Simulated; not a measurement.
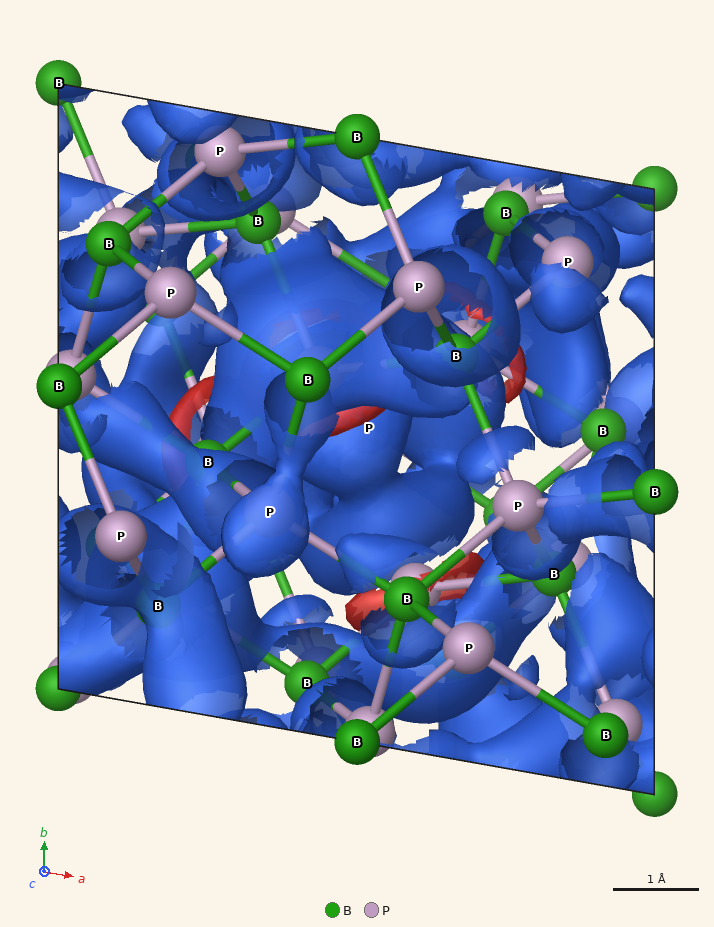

Figure. A boron vacancy in BP (48-site supercell, charge +1 at the neutral defect's positions). Change of density from the neutral defect, for each electron removed, positive where density is lost: blue surfaces at +0.003 and red ones at −0.003 1/Å³, in the supercell (defect at the centre) seen along the c axis (the regions close to the nuclei are left out). Cores are masked to 0.7 Å (B) and 0.8 Å (P).

Host space group P6_3mc; k mesh 2×2×2, Gaussian smearing of 0.05 eV; spin-polarised; the charge is compensated by a uniform background, with no correction for the cell's size. The host cell comes from a database of computed structures, not from a measurement. Periodic copies of the defect are only 7.6 Å apart, so its states may overlap. The defect started at one place with small seeded moments; other sites and spin states weren't tried.

Method: DFT PBE, scalar-relativistic, plane waves, PAW.

In a PAW calculation such maps are meaningful between the atoms, not at the nuclei.

> Where does the charge come from or go?

The map is the change of the whole density, so it holds the host's screening as well as the carrier: about 10 % of it stands above the even share that like atoms far from the site hold, and about 20 % lies on the four atoms within 2.0 Å of the site, out of 47. The largest shares are on four P atoms 1.9 Å from the site (20 % together). Shares are sums over atomic cells sized by the Bader volumes. The moment goes from 1.6 to 1.0 μB; a value that isn't whole means levels partly filled under the smearing. The charged cell has no gap at its Fermi level and the moment changes by less than the charge: the charge is exchanged largely with partly filled bands or levels, so in this small cell it isn't a clean charge state of the defect, whatever the isolated defect does. The neutral cell has no gap at its Fermi level: its highest electrons sit in a partly filled band, so moments needn't be whole; PBE's narrow gaps, its spreading of carriers and the small cell can add to this.

Timing: 4 timed runs behind this (inputs of 47 to 48 atoms) took 4.4 s to 3.1 min of wall time each, on 4 threads of Arm Neoverse V2. Launch command: `dft run input.yaml --threads 4 --pin off --max-ram 10240MiB --backend cpu --events-out ev --progress --plain --runs-dir out`. The machines were shared, and the program was a development build.
